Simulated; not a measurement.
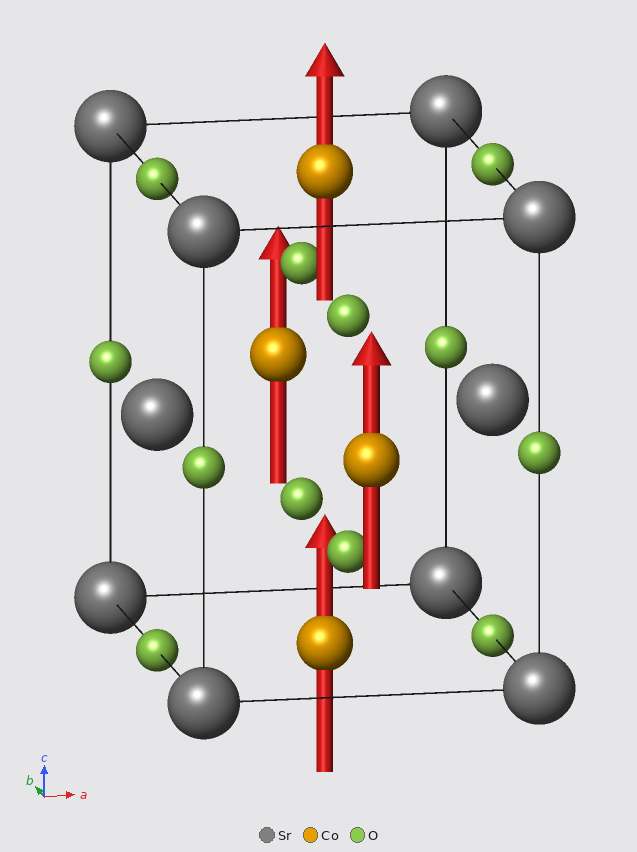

Drawn in the spheres-only manner and seen slightly off an axis. The parallelepiped is the cell (the run's own, in a reduced setting). Arrows are the site magnetic moments above 0.25 μB (those induced on non-metal atoms are left out); longer means larger, and red and blue are up and down (without spin-orbit coupling the axis itself is arbitrary).

This is the lowest state found for SrCoO3. Run with an electronic-structure code, DFT, PAW plane waves, r2SCAN+U and these settings: a cutoff energy of 500 eV, k-points about 0.29 Å⁻¹ apart, cold smearing of 0.056 eV, U_eff = 6.12 eV on Co d, collinear spins.

### Read the magnetic state from the picture.

Parallel main moments (within this cell). Site moments: 2 Co +2.2 μB. The net spin moment of the whole cell is 2.0 μB, including what lies between the atoms and on sites without an arrow.

The structure is a structure as deposited in the Crystallography Open Database, scaled to 104.1 % of the listed volume; no relaxation was done. An electronic-structure calculation with the program was run on it.

Time and hardware: the run behind this (10 atoms in its input) took 5.1 min on 2 threads (processor not recorded). Command: `dft run input.yaml --threads 2 --pin off --max-ram 5120MiB --backend cpu --events-out ev --progress --plain --runs-dir out`. The program was a development build.
